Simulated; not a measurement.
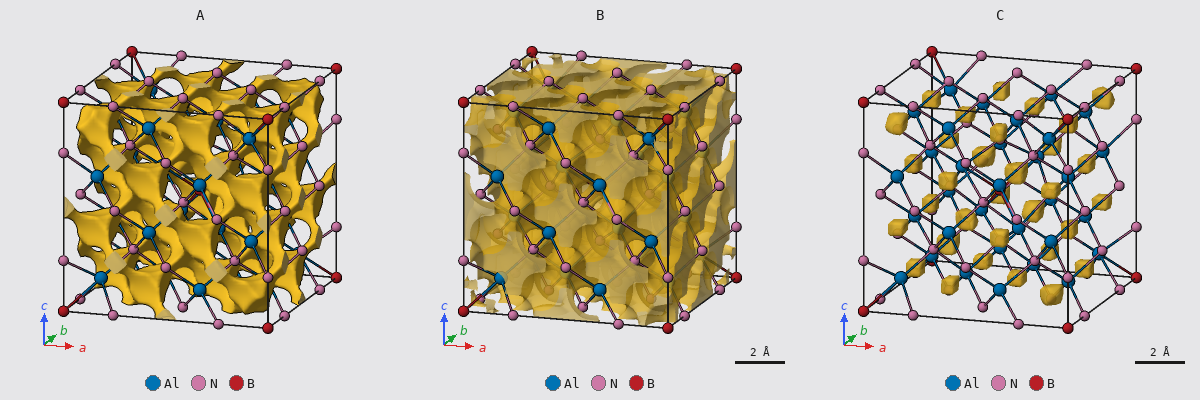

Three surfaces of the space that a probe's centre can reach in Al16BN16 (I-43m, No. 217), computed for probe radii of 0.15, 0.40, 0.65 Å, in shuffled order. Pale faces close the region where the drawn box cuts it.

The atoms' radii are covalent radii (Cordero): Al 1.21 Å, N 0.71 Å, B 0.84 Å.

The cell is taken from the end point of a relaxation in a fixed cell with the program, DFT PBE, scalar-relativistic, plane waves, PAW.

```cif
data_structure
_symmetry_space_group_name_H-M 'I-43m'
_symmetry_Int_Tables_number 217
_cell_length_a 8.8063
_cell_length_b 8.8063
_cell_length_c 8.8063
_cell_angle_alpha 90.000
_cell_angle_beta 90.000
_cell_angle_gamma 90.000
_cell_volume 682.95
loop_
_atom_site_label
_atom_site_type_symbol
_atom_site_symmetry_multiplicity
_atom_site_Wyckoff_symbol
_atom_site_fract_x
_atom_site_fract_y
_atom_site_fract_z
_atom_site_occupancy
Al1 Al 24 g 0.12371 0.37499 0.87629 1
Al2 Al 8 c 0.36262 0.36262 0.63738 1
N1 N 12 d 0.00000 0.50000 0.75000 1
N2 N 12 e 0.75778 0.00000 0.00000 1
N3 N 8 c 0.25605 0.25605 0.25605 1
B1 B 2 a 0.00000 0.00000 0.00000 1
```

Which panel belongs to which radius, and what does each show?

Answer. B: 0.15 Å, a three-dimensional network, 40 % of the volume. A: 0.40 Å, a three-dimensional network, 13 % of the volume. C: 0.65 Å, isolated pockets that do not connect across cells, 1.8 % of the volume. The larger the probe, the smaller the space left to it.

The PBE relaxation behind this (33 atoms in its input) took 79 s (wall time) on 4 threads of Arm Neoverse V2, with a peak memory of 1.1 GiB. Command: `dft run input.yaml --threads 4 --pin off --max-ram 8192MiB --backend cpu --events-out ev --progress --plain --runs-dir out`. The host was shared, and the program was a development build.
